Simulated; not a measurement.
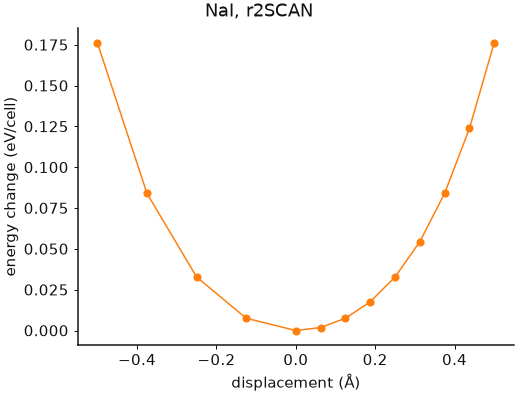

The picture above shows the energy change against displacement for NaI, space group Fm-3m (No. 225).

Structure:
```xyz
2
Lattice="0.0000 3.2364 3.2364 3.2364 0.0000 3.2364 3.2364 3.2364 0.0000" Properties=species:S:1:pos:R:3 pbc="T T T"
Na    0.0000    0.0000    0.0000
I     3.2364    3.2364    3.2364
```

Computed with an electronic-structure code: all atoms of one element of a crystal moved along a line, all else fixed, by plane-wave density functional theory with PAW datasets, free energies less that of the undisturbed cell, pressure positive in compression; scalar-relativistic. Level: r2SCAN, no spin polarisation.

- wave cutoff: 500 eV
- k mesh: 6×6×6
- occupations: Gaussian
- smearing width: 0.05 eV
- k shift: (0, 0, 0) (mesh steps)
- start: as given
- moved element: I
- direction: (0, 1, 0) (Cartesian unit vector)

The points at displacement −0.375, −0.125, 0.25 and 0.5 follow from computed ones by symmetry.

From this curve and the settings, what does the calculation give for the force along the direction (sum over moved atoms), pressure and gap on the k mesh at the same points?

The force along the direction (sum over moved atoms) falls from 0.96 eV/Å at displacement −0.5000 Å to −0.96 eV/Å at 0.5000 Å, and changes sign near 0.00 Å. The pressure goes from 1.512 GPa at displacement −0.5000 Å to 1.512 GPa at 0.5000 Å, not monotonically, with a low of −0.093 GPa at 0.0000 Å. The gap on the k mesh stays open and runs from 4.451 eV at displacement −0.5000 Å to 4.451 eV at 0.5000 Å, with its least value, 4.429 eV, at 0.0000 Å.

```csv
displacement (Å),force along the direction (sum over moved atoms) (eV/Å),pressure (GPa),gap on the k mesh (eV)
-0.5000,0.96,1.512,4.451
-0.3750,0.55,0.742,4.444
-0.2500,0.29,0.257,4.436
-0.1250,0.12,-0.009,4.431
0.0000,0.00,-0.093,4.429
0.0625,-0.06,-0.072,4.430
0.1250,-0.12,-0.009,4.431
0.1875,-0.20,0.100,4.433
0.2500,-0.29,0.257,4.436
0.3125,-0.41,0.468,4.440
0.3750,-0.55,0.742,4.444
0.4375,-0.73,1.086,4.448
0.5000,-0.96,1.512,4.451
```

Keep in mind: reference crystal is not relaxed.

Run times: 9 of the runs behind this (r2SCAN single point; inputs of 2 atoms) took 4.4 to 13 s of wall time each (median 10 s), on one thread of Arm Neoverse V1. Launch command: `dft run input.yaml --threads 1 --pin off --max-ram 2560MiB --backend cpu --events-out ev --progress --plain --runs-dir out`. The hosts were shared, and the program was a development build.
